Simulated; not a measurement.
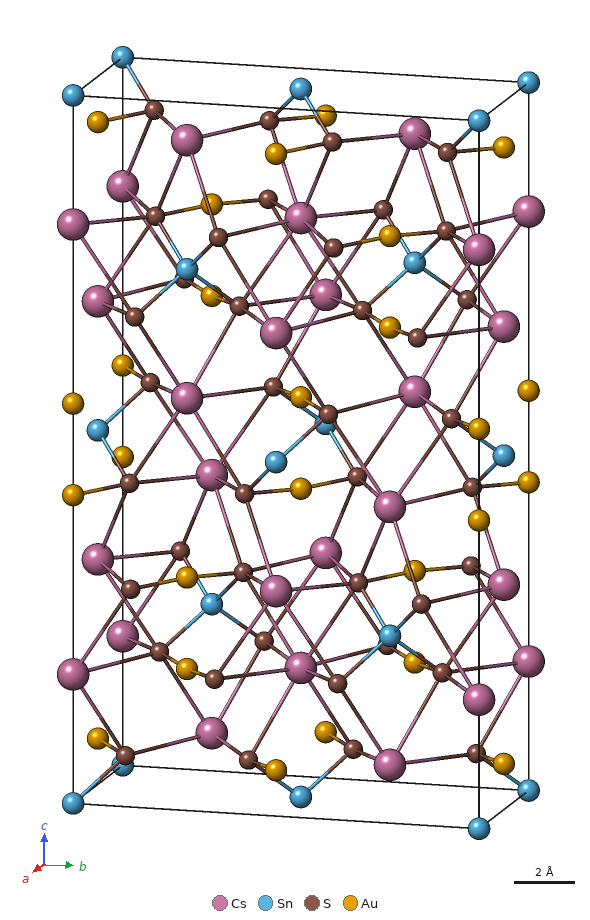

Ball-and-stick drawing of the structure, looking slightly off an axis. The parallelepiped is the conventional unit cell.

The box has a = 6.143 Å, b = 14.296 Å, c = 24.578 Å, α = 90.00°, β = 90.00°, γ = 90.00°.

Bonds shown: Au–S up to 2.92 Å, Cs–S up to 4.44 Å, S–Sn up to 3.09 Å (cut-off distances).

The composition is Cs2SnAu2S4.

Question: To which lattice type does it belong?

Answer: Face-centred orthorhombic.

Question: How many neighbours does Sn have, and of what kind?

Answer: Four S in a distorted tetrahedral arrangement at about 2.5 Å.

Question: How many neighbours does Au have, and of what kind?

Answer: Each Au has two S in a nearly linear arrangement at about 2.3 Å.

Question: Describe the connectivity.

Answer: With all bonds counted the structure is a three-dimensional framework. Leaving out the bonds to Cs, what remains is SnAu2S4 chains along [100].

The structure comes from a structure as deposited in the Crystallography Open Database. The atoms were relaxed in a fixed cell with DFT, PBE, plane-wave PAW, scalar-relativistic.

Run time: the run behind this (18 atoms in its input) needed 4.6 min (wall time) on one thread of Intel Xeon Platinum 8488C (Sapphire Rapids). Launch command: `dft run input.yaml --threads 1 --pin off --max-ram 3072MiB --backend cpu --events-out ev --progress --plain --runs-dir out`. The host was shared with other jobs. The program was a development build.
